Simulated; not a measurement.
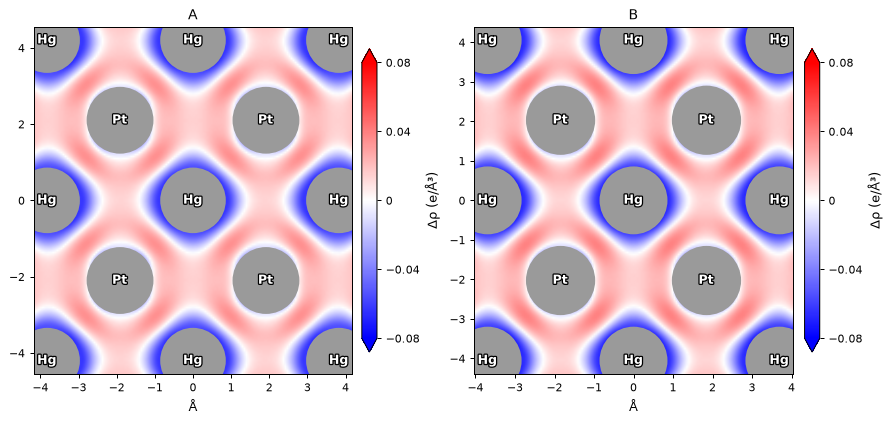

HgPt: deformation density on the (11̄0) plane of the conventional cell at two volumes, with the same fractional coordinates and one colour scale. Grey discs cover the cores. Panel B has 90 % of the volume of panel A.

Space group P4/mmm.

Method: DFT PBE, scalar-relativistic, plane waves, PAW.

How do bonds, bonding charge and pressure respond to this change of volume?

Answer. From A to B, Hg–Pt goes from 2.84 to 2.74 Å, and Δρ at its midpoint from +0.03 to +0.04 e/Å³.
The pressure is 12 GPa in A and 41 GPa in B.
The rearranged charge is 0.22 e an atom in A and 0.22 e in B.

Run times: 25 s (base cell) and 26 s (scaled cell), on 1 thread of Arm Neoverse N1, with other jobs on the host.
